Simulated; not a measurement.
LiZn: several calculations on one system

**1. Vibrations**

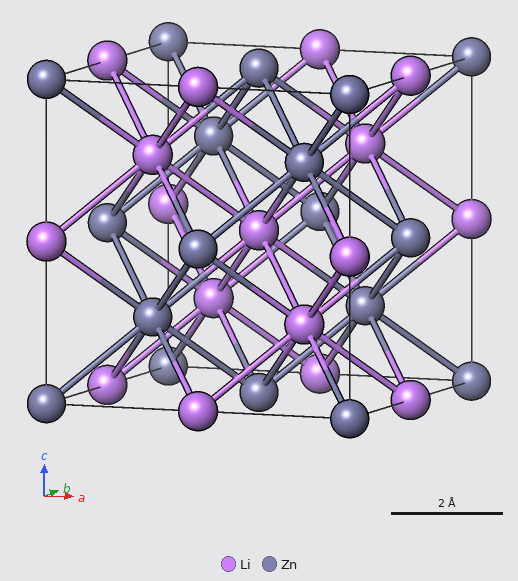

Phonons of solid LiZn at 0.98 times its rest volume, space group Fd-3m (No. 227), at the zone centre. Style: ball-and-stick. Shown: the conventional cell (4 times the calculation's cell), slightly off an axis. Lengths and directions refer to the drawn axes.

Method: DFT LDA, scalar-relativistic, plane waves, PAW.

Input
```yaml
crystal:
  lattice:
    - [0.0, 2.9509425369, 2.9509425369]
    - [2.9509425369, 0.0, 2.9509425369]
    - [2.9509425369, 2.9509425369, 0.0]
  atoms:
    - { symbol: Li, position: [0.5, 0.5, 0.5] }
    - { symbol: Li, position: [0.75, 0.75, 0.75] }
    - { symbol: Zn, position: [0.0, 0.0, 0.0] }
    - { symbol: Zn, position: [0.25, 0.25, 0.25] }
basis:
  ecutwfc: 420
kpoints:
  mp_grid: { grid: [12, 12, 12] }
hamiltonian:
  xc: lda
scf:
  occupations: { method: fermi_dirac, width: 0.15 }
output:
  eigenvalues: true
phonons:
  method: dfpt
  eigenvectors: true
```

Run as
```bash
dft run input.yaml --threads 1 --pin off --max-ram 3072MiB --backend cpu --events-out ev --progress --plain --runs-dir out
```

The frequencies depend somewhat on the k-mesh and the smearing.

List the optical modes.

Answer. The calculation's cell holds 4 atoms, so there are 9 optical modes, in 3 levels. The optical modes span 2T₂g + T₁u. No level is unstable.

| level | symmetry | frequency (cm⁻¹) | activity |
| --- | --- | --- | --- |
| 1 | T₂g | 163 | Raman-active |
| 2 | T₁u | 305 | infrared-active |
| 3 | T₂g | 441 | Raman-active |

In this calculation the crystal has no gap, so free carriers would screen its infrared response.

The modes drawn as arrows (one member of each degenerate set):

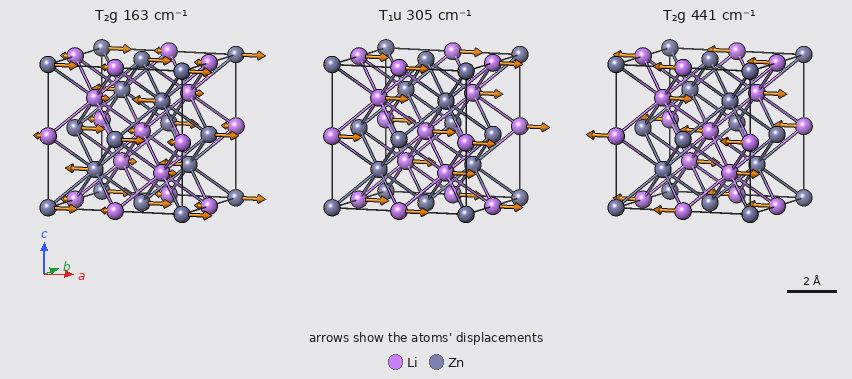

**2. Vibrations**

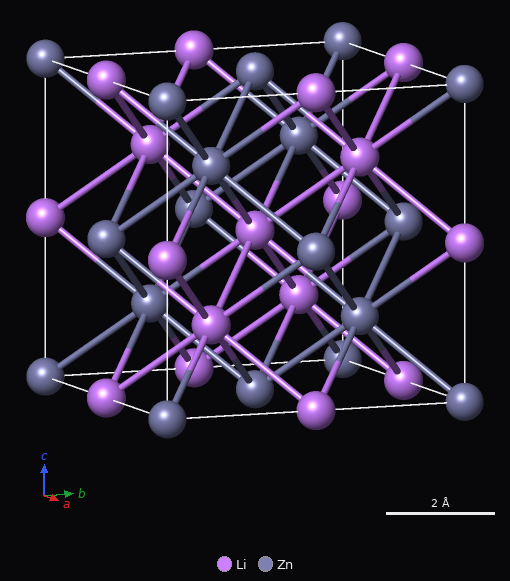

Normal modes of crystalline LiZn at 1.02 times its rest volume, space group Fd-3m (No. 227), at the zone centre. The picture is a ball-and-stick view of the conventional cell (4 times the calculation's cell), seen slightly off an axis. Lengths and directions refer to the drawn axes.

Method: DFT LDA, scalar-relativistic, plane waves, PAW.

Input file:
```yaml
crystal:
  lattice:
    - [0.0, 2.9905572309, 2.9905572309]
    - [2.9905572309, 0.0, 2.9905572309]
    - [2.9905572309, 2.9905572309, 0.0]
  atoms:
    - { symbol: Li, position: [0.5, 0.5, 0.5] }
    - { symbol: Li, position: [0.75, 0.75, 0.75] }
    - { symbol: Zn, position: [0.0, 0.0, 0.0] }
    - { symbol: Zn, position: [0.25, 0.25, 0.25] }
basis:
  ecutwfc: 420
kpoints:
  mp_grid: { grid: [12, 12, 12] }
hamiltonian:
  xc: lda
scf:
  occupations: { method: fermi_dirac, width: 0.15 }
output:
  eigenvalues: true
phonons:
  method: dfpt
  eigenvectors: true
```

Command:
```bash
dft run input.yaml --threads 1 --pin off --max-ram 3072MiB --backend cpu --events-out ev --progress --plain --runs-dir out
```

The frequencies depend somewhat on the k-mesh and the smearing.

List the optical modes.

The calculation's cell holds 4 atoms, so there are 9 optical modes, in 3 levels. The optical modes span 2T₂g + T₁u. No level is unstable.

| level | symmetry | frequency (cm⁻¹) | activity |
| --- | --- | --- | --- |
| 1 | T₂g | 151 | Raman-active |
| 2 | T₁u | 286 | infrared-active |
| 3 | T₂g | 421 | Raman-active |

In this calculation the crystal has no gap, so free carriers would screen its infrared response.

The displacement patterns (one member of each degenerate set):

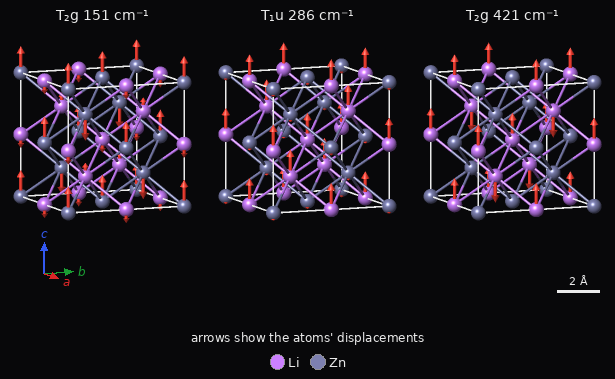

**3. One mode**

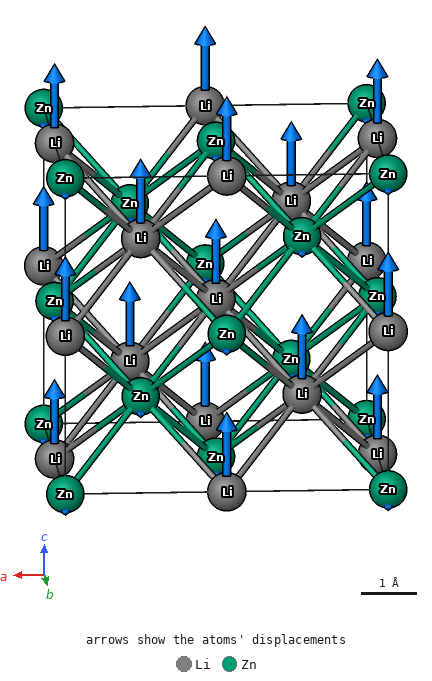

One vibrational mode of a crystal of LiZn at the zone centre. Displacements are drawn as blue arrows; their common scale and sign are arbitrary. Style: ball-and-stick. Shown: the conventional cell (4 times the calculation's cell), from a free direction. Lengths and directions refer to the drawn axes.

Method: DFT LDA, scalar-relativistic, plane waves, PAW. Settings: plane-wave cutoff 420 eV; k-point mesh 12 × 12 × 12; occupations fermi dirac; smearing width 0.15 eV; no spin polarisation.

The frequencies depend somewhat on the k-mesh and the smearing.

Describe the mode and give its frequency.

Answer. This is the T₁u mode (triply degenerate; one member of the set is drawn) at 295 cm⁻¹, optical level 2 of 3, counted from below, infrared-active by symmetry. The Li sublattice moves against the Zn sublattice, along c; the kinetic energy is shared as Li 90 %, Zn 10 %. In this calculation the crystal has no gap, so free carriers would screen its infrared response.

**4. Softest mode**

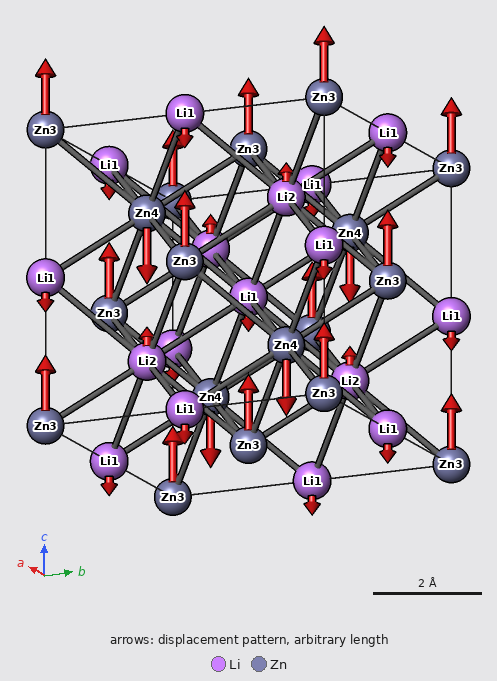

The lowest optical mode of a crystal of LiZn relaxed at 8 GPa, space group Fd-3m (No. 227), at the zone centre. Displacements are drawn as red arrows; their common scale and sign are arbitrary. A ball-and-stick model of the conventional cell (4 times the calculation's cell), seen from a free direction. Lengths and directions refer to the drawn axes.

Theory: DFT LDA, scalar-relativistic, plane waves, PAW.

Input file:
```yaml
crystal:
  lattice:
    - [0.0, 2.8608578882, 2.8608578882]
    - [2.8608578882, 0.0, 2.8608578882]
    - [2.8608578882, 2.8608578882, 0.0]
  atoms:
    - { symbol: Li, position: [0.5, 0.5, 0.5] }
    - { symbol: Li, position: [0.75, 0.75, 0.75] }
    - { symbol: Zn, position: [0.0, 0.0, 0.0] }
    - { symbol: Zn, position: [0.25, 0.25, 0.25] }
basis:
  ecutwfc: 420
kpoints:
  mp_grid: { grid: [12, 12, 12] }
hamiltonian:
  xc: lda
scf:
  occupations: { method: fermi_dirac, width: 0.15 }
output:
  eigenvalues: true
phonons:
  method: dfpt
  eigenvectors: true
```

Launched with:
```bash
dft run input.yaml --threads 1 --pin off --max-ram 3072MiB --backend cpu --events-out ev --progress --plain --runs-dir out
```

The frequencies depend somewhat on the k-mesh and the smearing.

Is the structure stable against all modes at this point?

Yes: this softest mode has a real frequency, and so have all others here. That speaks for this wave vector alone: the rest of the zone isn't judged here. This is the T₂g mode (triply degenerate; one member of the set is drawn) at 24.1 meV, the lowest optical level, Raman-active by symmetry. All motion is along c; atoms of one kind move against one another, with no net shift of any sublattice; the kinetic energy is shared as Zn 99 %, Li 1 %.

Run times: 4 timed runs behind this (LDA phonon) took 41 to 43 s of wall time each, on one thread of Arm Neoverse V2. The hosts were shared, so the times are rough. The program was a development build.
